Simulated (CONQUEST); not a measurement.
## Run report: C, single-point calculation

The run: single-point calculation of C (4 atoms in the cell). Method and program: Kohn-Sham DFT of a periodic cell, PBE, PseudoDojo NC PBE, no spin polarisation (CONQUEST 1.3).

The structure derives from an entry of the Crystallography Open Database. It belongs to a series of runs on one base structure; here: atoms moved at random by about 0.05 A.

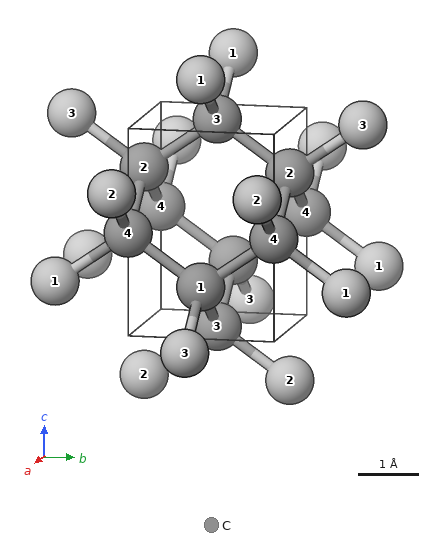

Fig. 1: The input geometry (ball-and-stick view of the cell of the calculation, seen slightly off an axis; neighbours outside the cell are drawn fainter; atoms are numbered from 1 in the order of the input).

**The input**
```
IO.Title C
IO.Coordinates coords.dat
IO.FractionalAtomicCoords T
IO.Iprint 2
IO.Iprint_init 1
General.NumberOfSpecies 1
General.PseudopotentialType hamann
AtomMove.TypeOfRun static
AtomMove.FullStress T
Grid.GridCutoff 60
DM.SolutionMethod diagon
Diag.MPMesh T
Diag.GammaCentred T
Diag.MPMeshX 8
Diag.MPMeshY 8
Diag.MPMeshZ 6
Diag.kT 0.00183747
minE.SCTolerance 1e-6
SC.MaxIters 100
IO.AtomChargeOutput T
%block ChemicalSpeciesLabel
1 12.010 C
%endblock
```

Run on 1 thread of Intel Xeon @ 2.90GHz (Ice Lake), 16 GiB of memory available, shared host.

Launched with:
```bash
Conquest
```

**The program's output**
```
Simulation cell dimensions:     4.7660 a0 x     4.7660 a0 x     6.7402 a0

      Atomic coordinates (a0)
         Atom         X         Y         Z  Species
            1    0.0218    2.3704    1.6879        1
            2    2.4048    4.7534    5.0579        1
            3    2.3236    2.3608    6.6993        1
            4    4.7066    4.7438    3.3292        1

         Monkhorst-Pack mesh:   8 x   8 x   6 gamma-centred
        This calculation includes non-local pseudopotentials,
         with a maximum core radius of      6.24713685

    Job title: C
    Job to be run: static calculation

    Ground state search:
      Support functions represented with PAO basis
      1:1 PAO to SF mapping
      Non-spin-polarised electrons
      Solving for the K matrix using diagonalisation
      Using Fermi-Dirac smearing

    Integration grid size:     20 x   20 x   24

    Integration grid spacing:  0.238 a0 x 0.238 a0 x 0.281 a0

    Number of species:  1
    --------------------------------------------------------
    |   #  mass (au)  Charge (e)  SF Rad (a0)  NSF  Label  |
    --------------------------------------------------------
    |   1     12.010       4.000        6.740   13  C      |
    --------------------------------------------------------
          SCF tolerance:                 0.00000100
          SCF iterations:               100

    The functional used will be GGA PBE96

           radial cut-off to be used is taken to be max PAO cut-off radius for this species:    6.247137

           greatest ang. mom. for making density from PAOs:  2
    Minimum blocs/proc is      150. Maximum blocs/proc is      150
    set_atom_dens: In set_atomic_density, electrons :      16.000000000000
 matrix_size & matrix_size_padH =           52          52

    Screened ion int: energy:     -14.950599780721 Ha

    new_SC_potl: Starting.  Tolerance:  0.10000E-05

    PulayMixSC: Starting Pulay mixing, A_up =  0.500 A_dn =  0.500
    PulayMixSC: Spin non-polarised calculation.
          Harris-Foulkes Energy            :       -24.089564052898659 Ha
          (TS=0 as O(N) or entropic contribution is negligible)
          DFT Total Energy                 :       -24.045123559351175 Ha
          Total number of electrons        :        16.000000000000078
    PulayMixSC: Pulay iteration     1 residual:              0.10330E-01
          Harris-Foulkes Energy            :       -24.057653601078094 Ha
          (TS=0 as O(N) or entropic contribution is negligible)
          DFT Total Energy                 :       -24.052194816446637 Ha
          Total number of electrons        :        16.000009218633714
    PulayMixSC: Pulay iteration     2 residual:              0.43125E-02
          Harris-Foulkes Energy            :       -24.053218897686286 Ha
          (TS=0 as O(N) or entropic contribution is negligible)
          DFT Total Energy                 :       -24.053223532668895 Ha
          Total number of electrons        :        16.000010787322239
    PulayMixSC: Pulay iteration     3 residual:              0.43982E-03
          Harris-Foulkes Energy            :       -24.053226563233871 Ha
          (TS=0 as O(N) or entropic contribution is negligible)
          DFT Total Energy                 :       -24.053225513952505 Ha
          Total number of electrons        :        16.000006600746939
    PulayMixSC: Pulay iteration     4 residual:              0.45874E-04
          Harris-Foulkes Energy            :       -24.053225722723443 Ha
          (TS=0 as O(N) or entropic contribution is negligible)
          DFT Total Energy                 :       -24.053225701554688 Ha
          Total number of electrons        :        16.000006117409850
    PulayMixSC: Pulay iteration     5 residual:              0.64816E-05
          Harris-Foulkes Energy            :       -24.053225706185835 Ha
          (TS=0 as O(N) or entropic contribution is negligible)
          DFT Total Energy                 :       -24.053225705584602 Ha
          Total number of electrons        :        16.000006096003236
    PulayMixSC: Pulay iteration     6 residual:              0.81652E-06
    PulayMixSC: Reached SCF tolerance of  0.81652E-06 after      6 iterations
      | Number of electrons      =        16.000006
      |* band energy as 2Tr[K.H] =        -9.335960805294576 Ha
      |  screened ion-ion energy =       -14.950599780720866 Ha
      |  Ha correction           =        -0.626194097608403 Ha
      |  XC correction           =         0.859515850458357 Ha
      |* Harris-Foulkes energy   =       -24.053225706185835 Ha
      |* DFT total energy        =       -24.053225705584602 Ha
      |  estimated accuracy      =        -0.000000000601233 Ha

    force: Forces on atoms (Ha/a0)
    force:  Atom   X              Y              Z
    force:     1  -0.0303271162  -0.0040897752  -0.0152399736
    force:     2  -0.0303271162  -0.0040897752  -0.0152399736
    force:     3   0.0301947266   0.0040837937   0.0152003585
    force:     4   0.0301947266   0.0040837937   0.0152003585

    force: Maximum force :        0.03032712(Ha/a0) on atom         1 in x direction
    force: Force Residual:        0.03411867 Ha/a0
    force: Total stress:         -7.17662615    -0.00083515     1.75746517 GPa
                            -0.00083515    -8.94151666    -0.37566550
                             1.75746517    -0.37566550    -8.68955688
    force: Average pressure:      8.26923323 GPa

    force: Finished force
    get_E_and_F: Change in energy during last step of electronic optimisation:  0.16538E-07

    BIBLIOGRAPHY: Please consider citing the following references in the conquest.bib file

    CONQUEST:         Bowler2002pt, Miyazaki2004, Nakata2020
    Basis:            Bowler2019
    DM:               Bowler:2006xr
    Pseudopotentials: Hamann2013, Bowler2019
    XC functional:    Perdew1996
```

**File coords.dat**
```
    4.7660140857     0.0000000000     0.0000000000
    0.0000000000     4.7660140857     0.0000000000
    0.0000000000     0.0000000000     6.7401617577
4
  0.0045825000   0.4973565000   0.2504195000 1 T T T
  0.5045825000   0.9973565000   0.7504195000 1 T T T
  0.4875410000   0.4953390000   0.9939420000 1 T T T
  0.9875410000   0.9953390000   0.4939420000 1 T T T
```

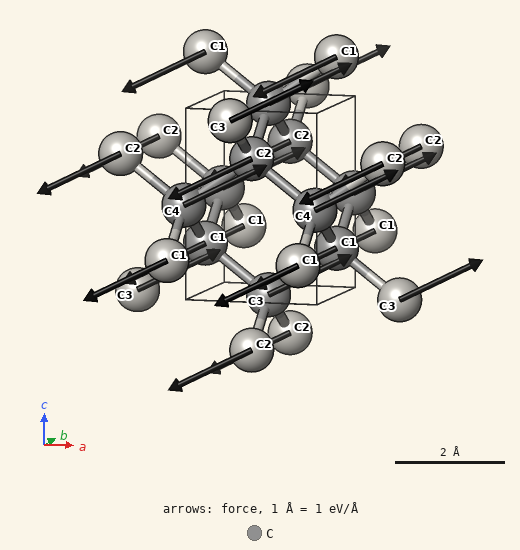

Fig. 2: Forces on the atoms as black arrows (ball-and-stick view of the cell of the calculation, seen slightly off an axis; neighbours outside the cell are drawn fainter; atoms are numbered from 1 in the order of the input). The largest act on C1, C2 (1.76 eV/Å); C3, C4 (1.75 eV/Å). The geometry is not a stationary point of this energy.

**Key numbers**

```tsv
quantity	value
outcome	converged
space group (tolerance 0.01 Å)	C2/m (12)
electrons treated	16
free energy	−654.5216 eV
Fermi energy	−5.374 eV
gap on the k-point mesh	3.37 eV
pressure	8.27 GPa
largest force (length of the vector)	1.758 eV/Å
wall time	2 min
peak memory	0.26 GiB
```

The cell is under a pressure of 8.3 GPa at this level, so it is not at its equilibrium volume.
